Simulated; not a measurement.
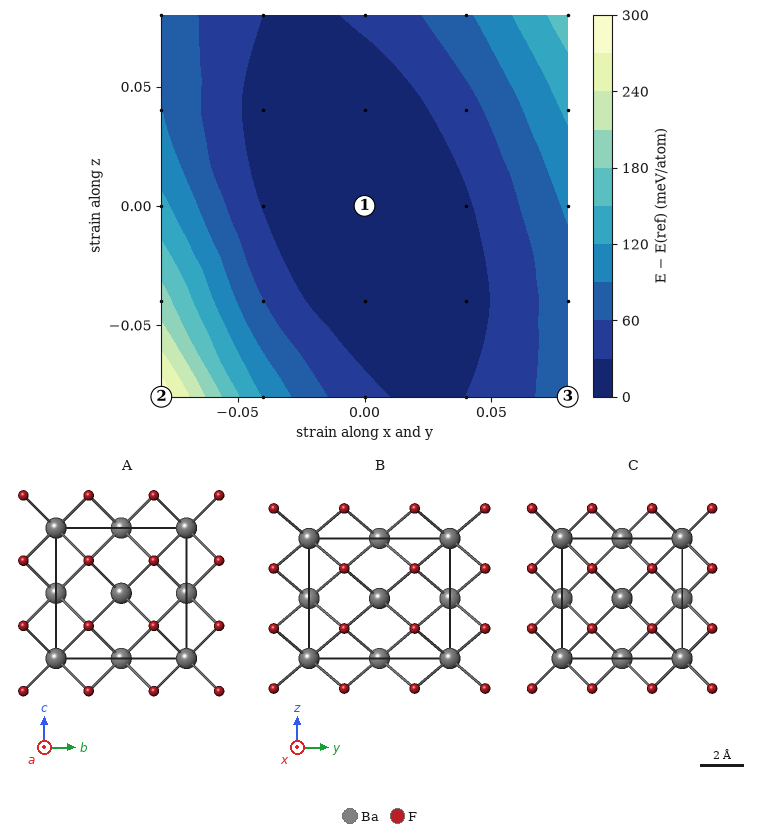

A scan of crystalline BaF₂ (Fm-3m): the cell is strained equally along x and y and separately along z, with the atoms kept at their fractional coordinates. x, y and z are the Cartesian axes of the input. The map is interpolated between the computed points (dots). The frames are shuffled; each belongs to one numbered point. A ball-and-stick model of the conventional cell (4 times the calculation's cell), seen along the a axis. Lengths and directions refer to the drawn axes.

Method: DFT r2SCAN, scalar-relativistic, plane waves, PAW. (plane-wave cutoff 500 eV; k-point mesh 6 × 6 × 6; occupations gaussian; smearing width 0.05 eV; no spin polarisation). Energies (free energies at the smearing named) are counted from the cell as listed in its source, which wasn't relaxed.

> Which frame belongs to which numbered point?

Point 1 is frame A, at (0.000, 0.000) and 0.0 meV/atom; 2 is frame C, at (−0.080, −0.080) and 290.3 meV/atom; 3 is frame B, at (0.080, −0.080) and 75.5 meV/atom. In pairs of (strain along x and y; strain along z): the lowest computed point lies at (0.000, 0.000) (0.0 meV/atom), the highest at (−0.080, −0.080) (290.3 meV/atom). The valley is tilted: raising the in-plane strain is made harder by raising the strain along z. Over the ranges scanned the energy rises more along the first axis, the in-plane strain. The pressure runs from −8.2 GPa at (0.080, 0.080) to 27.1 GPa at (−0.080, −0.080).

Time and hardware: 25 of the runs behind this (r2SCAN single point; inputs of 3 atoms) took 3.1 to 7.2 s of wall time each (median 5.6 s), on one thread of Arm Neoverse V1. Launch command: `dft run input.yaml --threads 1 --pin off --max-ram 2560MiB --backend cpu --events-out ev --progress --plain --runs-dir out`. The hosts were shared, so the times are rough. The program was a development build.
